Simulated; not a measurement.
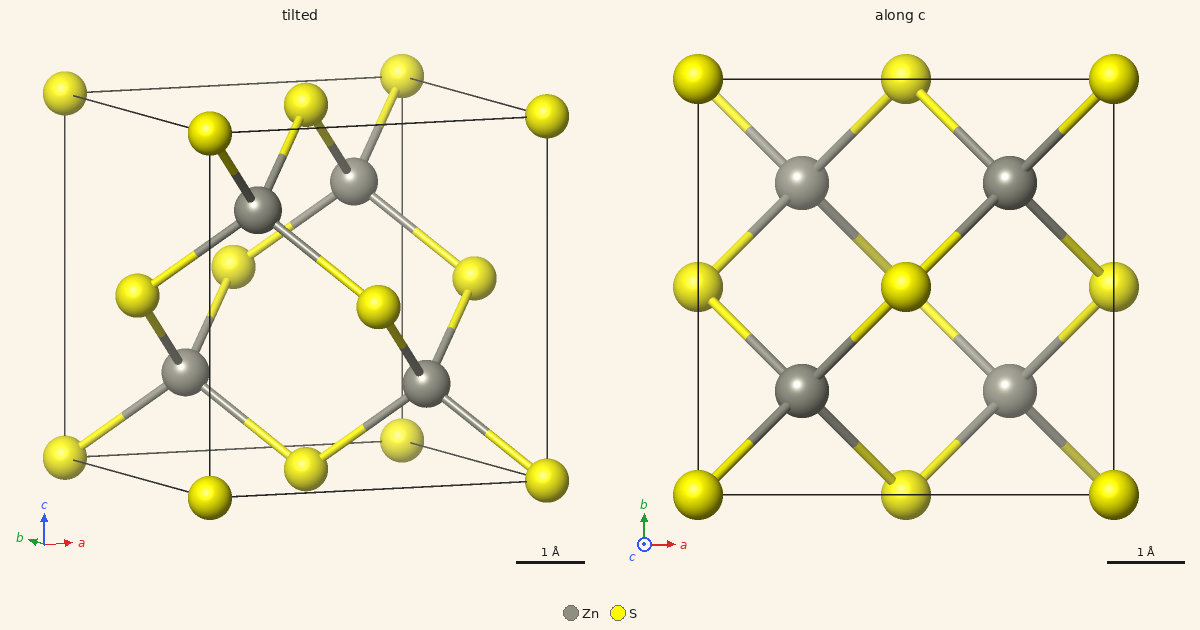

Drawn in the ball-and-stick manner and seen slightly off an axis and along the c axis. Lines trace the edges of the conventional unit cell. Cell: a = 5.44 Å, b = 5.44 Å, c = 5.44 Å, α = 90.00°, β = 90.00°, γ = 90.00°.

The cell started as a structure as deposited in the Crystallography Open Database. Earlier steps of the study, as a rule a relaxation of our own, may have changed the cell and positions, so they can lie some per cent off the listed ones. The program was used for an electronic-structure calculation on it.

Characterise what is shown.

Answer. Its composition is ZnS. Space group: F-43m (No. 216). Lattice: face-centred cubic. The arrangement is known as zinc blende (sphalerite type). It has 8 atoms to the cell (4 Zn, 4 S). The coordination shell of Zn holds four S in a tetrahedral arrangement at about 2.4 Å. The neighbours of S are four Zn in a tetrahedral arrangement at about 2.4 Å. The bonds build a three-dimensional framework.

Level of theory: DFT PBEsol, scalar-relativistic, plane waves, PAW. Settings were a kinetic-energy cutoff of 420 eV, k-points about 0.20 Å⁻¹ apart, Gaussian smearing of 0.02 eV, no spin polarisation.

Is the electronic structure metallic or gapped?

Answer. A semiconductor at this level, with a gap of 1.88 eV, direct.

What does a Bader analysis give?

Answer. Zn +0.86 e; S -0.86 e.

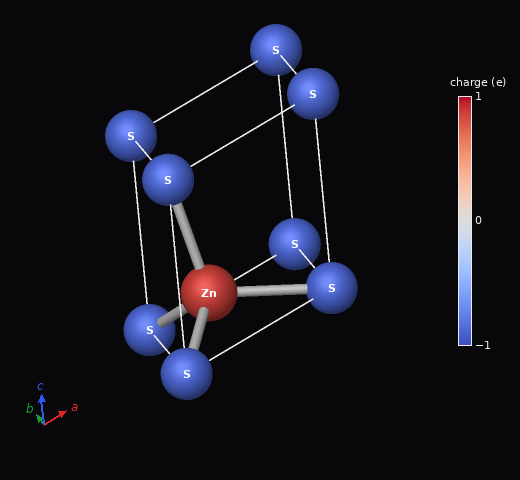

The atoms coloured by those charges. The run's cell of 2 atoms is drawn, so axes and origin can differ from the first picture.

Has the structure come to rest?

Answer. No. All forces vanish to within 0.01 eV/Å. The pressure is -3.4 GPa, so the cell would contract.

A run of the PBEsol single point behind this (2 atoms in its input) needed 26 s of wall time on one thread of Intel Xeon Platinum 8488C (Sapphire Rapids), with a peak memory of 0.4 GiB. The command was `dft run input.yaml --threads 1 --pin off --max-ram 2560MiB --backend cpu --events-out ev --progress --plain --runs-dir out`. The host was shared, so the time is rough. The program was a development build.
